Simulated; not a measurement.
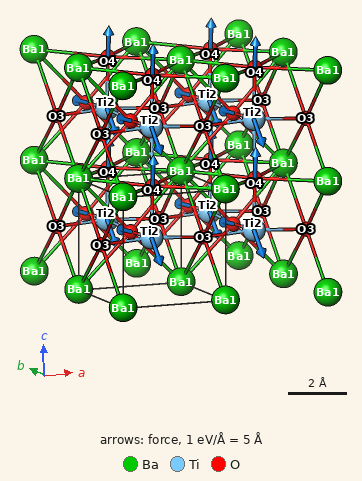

Starting geometry of solid BaTiO₃ (set up in Amm2) with the computed forces as blue arrows. Style: ball-and-stick. Shown: the cell of the calculation, repeated 2 × 2 × 2 with one cell outlined, slightly off an axis.

Case: volume × 0.91, shape and atoms relaxed.

The calculation used DFT PBE, scalar-relativistic, plane waves, PAW. Settings: plane-wave cutoff 420 eV; k-point mesh 8 × 8 × 8; occupations gaussian; smearing width 0.02 eV; no spin polarisation; cell relaxed at fixed volume; force threshold 0.01 eV/Å; at most 30 steps.

**What follows when this structure is relaxed?**

It isn't relaxed: the largest force vector, on the Ti atom, is 0.25 eV/Å. The atoms end up moving mostly along the starting forces (cosine between the two patterns 0.86). The Ti atom moves most relative to the cell: 0.046 Å along [0 −1 −1]. Largest moves by element: Ti 0.046 Å, O 0.026 Å, Ba 0.018 Å. The drawn cell changes at constant volume: a 3.908 → 3.928 Å (+0.5 %), b = c 3.949 → 3.939 Å (−0.3 %), α 89.8° → 90.0°. Near-neighbour distances that change, for instance: O–Ti 2.094 → 2.030 Å, O–Ti 1.859 → 1.909 Å, Ba–O 2.868 → 2.822 Å, Ba–O 2.724 → 2.750 Å. Among the angles between lasting bonds that change: Ti–O–Ti 171.9° → 175.7°, O–Ti–O 171.9° → 175.7°, O–Ti–O 95.5° → 93.0°. The space group stays Amm2 (No. 38). The energy falls by 1.8 meV per atom in 6 accepted moves (7 points after the start). Largest force component: 0.25 eV/Å at the start, 0.0016 eV/Å at the end. Pressure: 13.80 GPa at the start and 12.41 GPa at the end. At 1 point the geometry stayed and the basis and grid were re-selected for the new cell (energy shift of less than 0.05 meV per atom at most each time).

Run time: the PBE fixed-volume relaxation behind this (5 atoms in its input) took 73 s of wall time on one thread of Intel Xeon 6975P-C (Granite Rapids), with a peak memory of 0.5 GiB. The command was `dft run input.yaml --threads 1 --pin off --max-ram 2560MiB --backend cpu --events-out ev --progress --plain --runs-dir out`. The host was shared, and the program was a development build.
